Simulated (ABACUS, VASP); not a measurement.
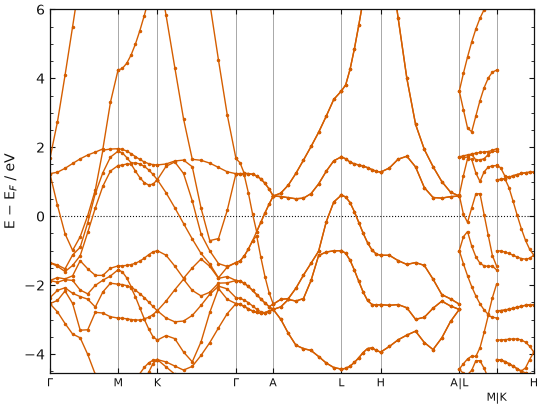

Band structure. Energies are counted from the Fermi level.

Q: Which of these calculations gave it?
A. fcc Ir, space group Fm-3m, 1 atom in the primitive cell (cubic a = 3.831 Å); rPW86PBE
B. fluorite-type CaF2, space group Fm-3m, 3 atoms in the primitive cell (cubic a = 5.463 Å); PBE
C. hcp Ru, space group P6_3/mmc (No. 194), 2 atoms in the cell (a = 2.706 Å, c = 4.282 Å (hexagonal axes)); BLYP
D. cubic antiperovskite-type Mn3AgN, space group Pm-3m, 5 atoms in the cell (cubic a = 4.020 Å); RPBE

A: C. A metal: bands cross the Fermi level along this path. At Γ the nearest levels lie 1.35 eV below and 1.23 eV above the Fermi level. A hexagonal (primitive) lattice: the path Γ–M–K–Γ–A–L–H–A|L–M|K–H runs through the special points of its Brillouin zone.

VASP 6.6.1; BLYP, VASP PAW PBE potentials, release 64 (Ru_pv), no spin polarisation, no spin-orbit coupling, 11×11×6 k mesh, 520 eV cutoff, Fermi-Dirac smearing of 0.05 eV.

The PAW data sets were made with another functional. Bands are joined in order of energy, so crossings between the computed points show as kinks or gaps.

Wall times: rPW86PBE band structure in ABACUS, 2.3 s on 4 MPI ranks. Between them, the runs used 1 to 4 MPI ranks of various AMD EPYC and Intel Xeon processors. Each time covers all that its run computed. The hosts were shared, so the times are rough.
